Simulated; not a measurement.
## Run report: SnO2, geometry relaxation (part 3 of 3)

Continued. System: SnO2 (slab, 30 atoms in the cell). Method: DFT PBEsol, scalar-relativistic, plane waves, PAW, no spin polarisation; cutoff 420 eV, 6×5×1 k-mesh, Gaussian smearing of 0.05 eV. The structure derives from an entry of the Crystallography Open Database.

## Trajectory as extended XYZ (Å, eV, eV/Å), 6 frames, from step=1 to step=6
```
30
Lattice="4.7690 0.0000 0.0000 0.0000 5.7498 0.0000 0.0000 0.0000 27.2884" Properties=species:S:1:pos:R:3:forces:R:3 step=1 energy=-70708.68387
O     0.9239    5.6189    7.5000   -0.4405  -0.4099   0.0771
O     1.4606    2.7440    7.5000    0.4405  -0.4099   0.0771
Sn    0.0000    3.9555    8.3160    2.7025   0.6235   0.0923
Sn    2.3845    1.0805    8.3160   -2.7025   0.6235   0.0923
O     3.3084    5.1669    9.1319    0.3896  -0.1221  -0.6749
O     3.8451    2.2920    9.1319   -0.3896  -0.1221  -0.6749
O     0.9239    3.8245   10.1641   -0.1673  -0.0843   0.2924
O     1.4606    0.9496   10.1641    0.1673  -0.0843   0.2924
Sn    0.0000    2.1611   10.9801    0.4208   0.0036   0.2372
Sn    2.3845    5.0360   10.9801   -0.4208   0.0036   0.2372
O     3.3084    3.3726   11.7960    0.0337   0.0008  -0.1004
O     3.8451    0.4976   11.7960   -0.0337   0.0008  -0.1004
O     0.9239    2.0302   12.8283   -0.0077  -0.0107   0.0487
O     1.4606    4.9051   12.8283    0.0077  -0.0107   0.0487
Sn    0.0000    0.3667   13.6442    0.0000   0.0000   0.0000
Sn    2.3845    3.2416   13.6442    0.0000   0.0000   0.0000
O     3.3084    1.5782   14.4602   -0.0077   0.0107  -0.0487
O     3.8451    4.4531   14.4602    0.0077   0.0107  -0.0487
O     0.9239    0.2358   15.4924    0.0337  -0.0008   0.1005
O     1.4606    3.1107   15.4924   -0.0337  -0.0008   0.1005
Sn    0.0000    4.3222   16.3083   -0.4208  -0.0036  -0.2373
Sn    2.3845    1.4473   16.3083    0.4208  -0.0036  -0.2373
O     3.3084    5.5336   17.1243   -0.1673   0.0843  -0.2923
O     3.8451    2.6587   17.1243    0.1673   0.0843  -0.2923
O     0.9239    4.1913   18.1565    0.3896   0.1221   0.6749
O     1.4606    1.3163   18.1565   -0.3896   0.1221   0.6749
Sn    0.0000    2.5278   18.9725   -2.7026  -0.6235  -0.0923
Sn    2.3845    5.4027   18.9725    2.7026  -0.6235  -0.0923
O     3.3084    3.7393   19.7884   -0.4404   0.4099  -0.0772
O     3.8451    0.8643   19.7884    0.4404   0.4099  -0.0772
30
Lattice="4.7690 0.0000 0.0000 0.0000 5.7498 0.0000 0.0000 0.0000 27.2884" Properties=species:S:1:pos:R:3:forces:R:3 step=2 energy=-70709.76818
O     0.8316    5.6688    7.4483    0.1981  -0.3102   0.5195
O     1.5529    2.7939    7.4483   -0.1981  -0.3102   0.5195
Sn    0.1627    3.9859    8.3645    0.7162   0.3531  -0.5897
Sn    2.2218    1.1110    8.3645   -0.7162   0.3531  -0.5897
O     3.3323    5.1836    9.0669   -0.4090   0.0892   0.1697
O     3.8211    2.3087    9.0669    0.4090   0.0892   0.1697
O     0.9408    3.8210   10.2486   -0.2191  -0.0347  -0.3226
O     1.4437    0.9461   10.2486    0.2191  -0.0347  -0.3226
Sn   -0.0204    2.1640   10.9773   -0.3867  -0.0735   0.1772
Sn    2.4049    5.0389   10.9773    0.3867  -0.0735   0.1772
O     3.3039    3.3735   11.7939    0.0904  -0.0502  -0.0651
O     3.8495    0.4986   11.7939   -0.0904  -0.0502  -0.0651
O     0.9111    2.0380   12.8293   -0.0040   0.0127   0.0933
O     1.4734    4.9129   12.8293    0.0040   0.0127   0.0933
Sn    0.0000    0.3667   13.6442    0.0000   0.0000   0.0000
Sn    2.3845    3.2416   13.6442    0.0000   0.0000   0.0000
O     3.2956    1.5703   14.4591   -0.0040  -0.0127  -0.0933
O     3.8579    4.4452   14.4591    0.0040  -0.0127  -0.0933
O     0.9195    0.2349   15.4946    0.0904   0.0502   0.0651
O     1.4650    3.1098   15.4946   -0.0904   0.0502   0.0651
Sn    0.0204    4.3193   16.3111    0.3867   0.0735  -0.1772
Sn    2.3641    1.4444   16.3111   -0.3867   0.0735  -0.1772
O     3.3253    5.5372   17.0399   -0.2191   0.0347   0.3226
O     3.8282    2.6623   17.0399    0.2191   0.0347   0.3226
O     0.9478    4.1745   18.2215   -0.4090  -0.0892  -0.1697
O     1.4366    1.2996   18.2215    0.4090  -0.0892  -0.1697
Sn   -0.1627    2.4973   18.9239   -0.7162  -0.3531   0.5898
Sn    2.5472    5.3723   18.9239    0.7162  -0.3531   0.5898
O     3.2161    3.6894   19.8402    0.1981   0.3102  -0.5195
O     3.9374    0.8145   19.8402   -0.1981   0.3102  -0.5195
30
Lattice="4.7690 0.0000 0.0000 0.0000 5.7498 0.0000 0.0000 0.0000 27.2884" Properties=species:S:1:pos:R:3:forces:R:3 step=3 energy=-70709.92888
O     0.8510    5.6853    7.4558    0.0474  -0.1472   0.1228
O     1.5335    2.8104    7.4558   -0.0474  -0.1472   0.1228
Sn    0.1872    4.0283    8.3466    0.1145   0.1274  -0.0279
Sn    2.1973    1.1534    8.3466   -0.1145   0.1274  -0.0279
O     3.2981    5.2034    9.0465   -0.0792  -0.0505   0.0762
O     3.8554    2.3284    9.0465    0.0792  -0.0505   0.0762
O     0.9290    3.8239   10.2338   -0.0012   0.0843  -0.0547
O     1.4555    0.9490   10.2338    0.0012   0.0843  -0.0547
Sn   -0.0260    2.1574   10.9749   -0.1981  -0.0081  -0.1357
Sn    2.4105    5.0324   10.9749    0.1981  -0.0081  -0.1357
O     3.3059    3.3660   11.7908   -0.0077  -0.0063  -0.0177
O     3.8476    0.4911   11.7908    0.0077  -0.0063  -0.0177
O     0.9044    2.0419   12.8341   -0.0137   0.0004   0.0207
O     1.4801    4.9169   12.8341    0.0137   0.0004   0.0207
Sn    0.0000    0.3667   13.6442    0.0000   0.0000   0.0000
Sn    2.3845    3.2416   13.6442    0.0000   0.0000   0.0000
O     3.2889    1.5664   14.4544   -0.0137  -0.0004  -0.0207
O     3.8646    4.4413   14.4544    0.0137  -0.0004  -0.0207
O     0.9214    0.2423   15.4976   -0.0077   0.0063   0.0177
O     1.4631    3.1173   15.4976    0.0077   0.0063   0.0177
Sn    0.0260    4.3258   16.3135    0.1981   0.0080   0.1357
Sn    2.3585    1.4509   16.3135   -0.1981   0.0080   0.1357
O     3.3135    5.5343   17.0547   -0.0012  -0.0843   0.0547
O     3.8400    2.6593   17.0547    0.0012  -0.0843   0.0547
O     0.9136    4.1548   18.2420   -0.0792   0.0505  -0.0762
O     1.4709    1.2799   18.2420    0.0792   0.0505  -0.0762
Sn   -0.1872    2.4550   18.9419   -0.1145  -0.1274   0.0279
Sn    2.5717    5.3299   18.9419    0.1145  -0.1274   0.0279
O     3.2355    3.6729   19.8326    0.0474   0.1472  -0.1228
O     3.9180    0.7980   19.8326   -0.0474   0.1472  -0.1228
30
Lattice="4.7690 0.0000 0.0000 0.0000 5.7498 0.0000 0.0000 0.0000 27.2884" Properties=species:S:1:pos:R:3:forces:R:3 step=4 energy=-70709.94757
O     0.8814    5.6629    7.4537   -0.0362  -0.0548   0.1147
O     1.5031    2.7880    7.4537    0.0362  -0.0548   0.1147
Sn    0.1890    4.0311    8.3531    0.0748   0.0333   0.0116
Sn    2.1955    1.1562    8.3531   -0.0748   0.0333   0.0116
O     3.2826    5.1817    9.0493    0.0137   0.0223  -0.0672
O     3.8709    2.3068    9.0493   -0.0137   0.0223  -0.0672
O     0.8978    3.8567   10.2516    0.0384  -0.0004  -0.0730
O     1.4867    0.9817   10.2516   -0.0384  -0.0004  -0.0730
Sn   -0.0332    2.1581   10.9721   -0.0792   0.0020   0.0489
Sn    2.4177    5.0331   10.9721    0.0792   0.0020   0.0489
O     3.2885    3.3539   11.7819   -0.0231  -0.0037  -0.0276
O     3.8649    0.4790   11.7819    0.0231  -0.0037  -0.0276
O     0.8805    2.0607   12.8476   -0.0045  -0.0040  -0.0441
O     1.5040    4.9356   12.8476    0.0045  -0.0040  -0.0441
Sn    0.0000    0.3667   13.6442    0.0000   0.0000   0.0000
Sn    2.3845    3.2416   13.6442    0.0000   0.0000   0.0000
O     3.2650    1.5477   14.4408   -0.0045   0.0040   0.0441
O     3.8885    4.4226   14.4408    0.0045   0.0040   0.0441
O     0.9041    0.2545   15.5065   -0.0231   0.0037   0.0277
O     1.4804    3.1294   15.5065    0.0231   0.0037   0.0277
Sn    0.0332    4.3251   16.3163    0.0792  -0.0020  -0.0489
Sn    2.3512    1.4502   16.3163   -0.0792  -0.0020  -0.0489
O     3.2823    5.5015   17.0369    0.0384   0.0004   0.0730
O     3.8711    2.6266   17.0369   -0.0384   0.0004   0.0730
O     0.8981    4.1765   18.2391    0.0137  -0.0223   0.0672
O     1.4864    1.3016   18.2391   -0.0137  -0.0223   0.0672
Sn   -0.1890    2.4521   18.9353   -0.0748  -0.0333  -0.0116
Sn    2.5734    5.3271   18.9353    0.0748  -0.0333  -0.0116
O     3.2659    3.6952   19.8347   -0.0362   0.0548  -0.1147
O     3.8876    0.8203   19.8347    0.0362   0.0548  -0.1147
30
Lattice="4.7690 0.0000 0.0000 0.0000 5.7498 0.0000 0.0000 0.0000 27.2884" Properties=species:S:1:pos:R:3:forces:R:3 step=5 energy=-70709.95538
O     0.8735    5.6632    7.4743   -0.0118  -0.0009  -0.0254
O     1.5110    2.7883    7.4743    0.0118  -0.0009  -0.0254
Sn    0.1940    4.0298    8.3601   -0.0174   0.0040  -0.0125
Sn    2.1905    1.1549    8.3601    0.0174   0.0040  -0.0125
O     3.2838    5.1840    9.0433   -0.0090   0.0088   0.0350
O     3.8696    2.3091    9.0433    0.0090   0.0088   0.0350
O     0.9112    3.8479   10.2488   -0.0154  -0.0135   0.0002
O     1.4733    0.9729   10.2488    0.0154  -0.0135   0.0002
Sn   -0.0393    2.1586   10.9700    0.0007   0.0085   0.0063
Sn    2.4237    5.0335   10.9700   -0.0007   0.0085   0.0063
O     3.2867    3.3537   11.7807    0.0173  -0.0167  -0.0070
O     3.8668    0.4788   11.7807   -0.0173  -0.0167  -0.0070
O     0.8830    2.0579   12.8411    0.0015  -0.0009   0.0222
O     1.5015    4.9328   12.8411   -0.0015  -0.0009   0.0222
Sn    0.0000    0.3667   13.6442    0.0000   0.0000   0.0000
Sn    2.3845    3.2416   13.6442    0.0000   0.0000   0.0000
O     3.2675    1.5505   14.4474    0.0015   0.0009  -0.0221
O     3.8860    4.4254   14.4474   -0.0015   0.0009  -0.0221
O     0.9022    0.2546   15.5077    0.0173   0.0167   0.0070
O     1.4823    3.1295   15.5077   -0.0173   0.0167   0.0070
Sn    0.0393    4.3247   16.3184   -0.0007  -0.0085  -0.0063
Sn    2.3452    1.4498   16.3184    0.0007  -0.0085  -0.0063
O     3.2957    5.5103   17.0396   -0.0154   0.0135  -0.0002
O     3.8578    2.6354   17.0396    0.0154   0.0135  -0.0002
O     0.8993    4.1742   18.2451   -0.0090  -0.0088  -0.0350
O     1.4851    1.2993   18.2451    0.0090  -0.0088  -0.0350
Sn   -0.1940    2.4535   18.9283    0.0174  -0.0040   0.0125
Sn    2.5785    5.3284   18.9283   -0.0174  -0.0040   0.0125
O     3.2580    3.6950   19.8141   -0.0118   0.0009   0.0254
O     3.8955    0.8200   19.8141    0.0118   0.0009   0.0254
30
Lattice="4.7690 0.0000 0.0000 0.0000 5.7498 0.0000 0.0000 0.0000 27.2884" Properties=species:S:1:pos:R:3:forces:R:3 step=6 energy=-70709.95613
O     0.8725    5.6625    7.4706   -0.0012  -0.0016  -0.0017
O     1.5119    2.7876    7.4706    0.0012  -0.0016  -0.0017
Sn    0.1932    4.0290    8.3586   -0.0019  -0.0014   0.0017
Sn    2.1913    1.1541    8.3586    0.0019  -0.0014   0.0017
O     3.2850    5.1852    9.0465   -0.0048   0.0037   0.0019
O     3.8684    2.3103    9.0465    0.0048   0.0037   0.0019
O     0.9105    3.8461   10.2481    0.0010  -0.0013  -0.0008
O     1.4740    0.9712   10.2481   -0.0010  -0.0013  -0.0008
Sn   -0.0384    2.1570   10.9710    0.0012   0.0011  -0.0011
Sn    2.4229    5.0319   10.9710   -0.0012   0.0011  -0.0011
O     3.2871    3.3514   11.7807   -0.0023  -0.0003   0.0007
O     3.8664    0.4765   11.7807    0.0023  -0.0003   0.0007
O     0.8826    2.0578   12.8430   -0.0031  -0.0021  -0.0002
O     1.5019    4.9327   12.8430    0.0031  -0.0021  -0.0002
Sn    0.0000    0.3667   13.6442    0.0000   0.0000   0.0000
Sn    2.3845    3.2416   13.6442    0.0000   0.0000   0.0000
O     3.2671    1.5506   14.4454   -0.0031   0.0021   0.0002
O     3.8864    4.4255   14.4454    0.0031   0.0021   0.0002
O     0.9026    0.2569   15.5077   -0.0023   0.0003  -0.0007
O     1.4819    3.1318   15.5077    0.0023   0.0003  -0.0007
Sn    0.0384    4.3262   16.3175   -0.0012  -0.0011   0.0011
Sn    2.3461    1.4513   16.3175    0.0012  -0.0011   0.0011
O     3.2950    5.5121   17.0403    0.0010   0.0013   0.0008
O     3.8584    2.6372   17.0403   -0.0010   0.0013   0.0008
O     0.9006    4.1730   18.2419   -0.0048  -0.0037  -0.0019
O     1.4839    1.2981   18.2419    0.0048  -0.0037  -0.0019
Sn   -0.1932    2.4543   18.9298    0.0019   0.0014  -0.0017
Sn    2.5777    5.3292   18.9298   -0.0019   0.0014  -0.0017
O     3.2570    3.6957   19.8178   -0.0012   0.0016   0.0017
O     3.8964    0.8207   19.8178    0.0012   0.0016   0.0017
```

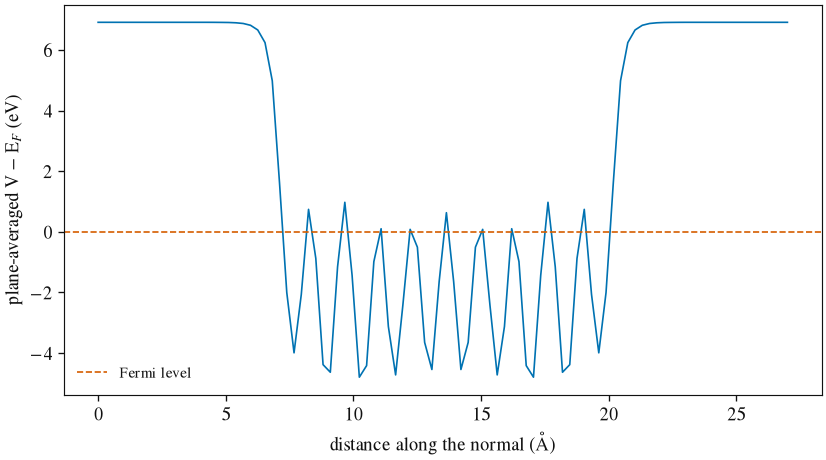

Fig. 1: Plane average of the electrostatic potential energy of an electron across the cell, from the Fermi level. The vacuum level lies 6.91 eV above the Fermi level.

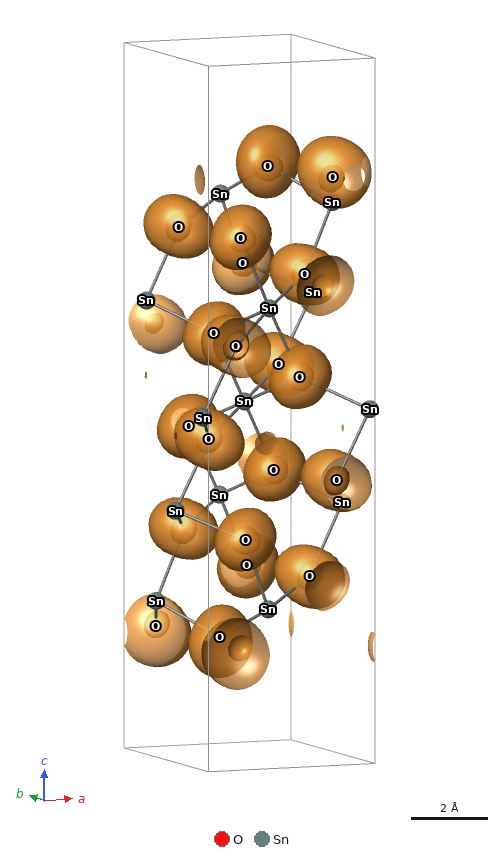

Fig. 2: Isosurface of the ELF at 0.7 (orange), seen slightly off an axis. Core shells and regions of very low density are left out. Sticks mark near contacts. Counts are for one cell; the picture repeats the cell along the surface. Along the contacts the grid gives the following. Sn–O (1.98 Å): the ELF is about 0.30 at the midpoint. Sn–O (2.03 Å): the ELF is about 0.25 at the midpoint. In a PAW calculation such maps are meaningful between the atoms, not at the nuclei.

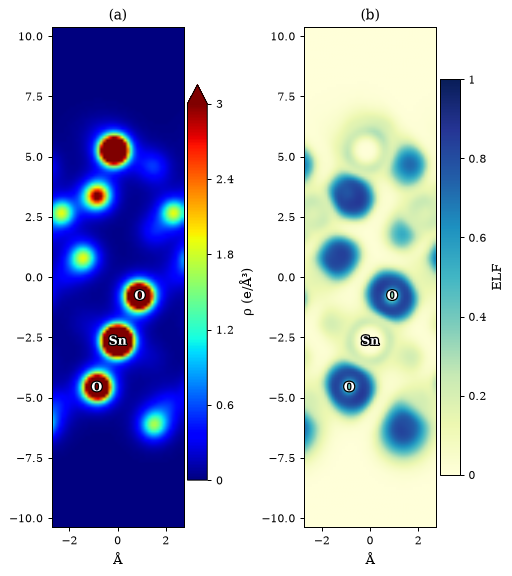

Fig. 3: (a) valence electron density; (b) ELF on the (010) plane of the calculation cell, a cut from vacuum to vacuum. The section cuts through O and Sn sites. Sn–O (2.09 Å): the density is about 0.63 e/Å³ at the midpoint; the ELF is about 0.25 at the midpoint. Sn–O (2.11 Å): the density is about 0.6 e/Å³ at the midpoint; the ELF is about 0.25 at the midpoint. The density dies away to nearly zero in the vacuum.

## Results in brief

```tsv
quantity	value
outcome	converged
electrons treated	260
free energy	−70709.9561 eV
vacuum level above the Fermi level, top face	6.91 eV
vacuum level above the Fermi level, bottom face	6.91 eV
Fermi energy	1.166 eV
gap on the k-point mesh	0.76 eV
final volume	748.27 Å³
vacuum level above the Fermi level (upper face)	6.91 eV
largest force (length of the vector) at the end	0.006 eV/Å
wall time	4.4 min (CPU time 17 min)
peak memory	2.9 GiB
```

## Remarks

The program warns: the exchange-correlation potential is rough where the density is thin.

Hardware used: 4 threads of Intel Xeon Platinum 8259CL (Skylake/Cascade Lake). The host was shared with other jobs. The program was a development build.
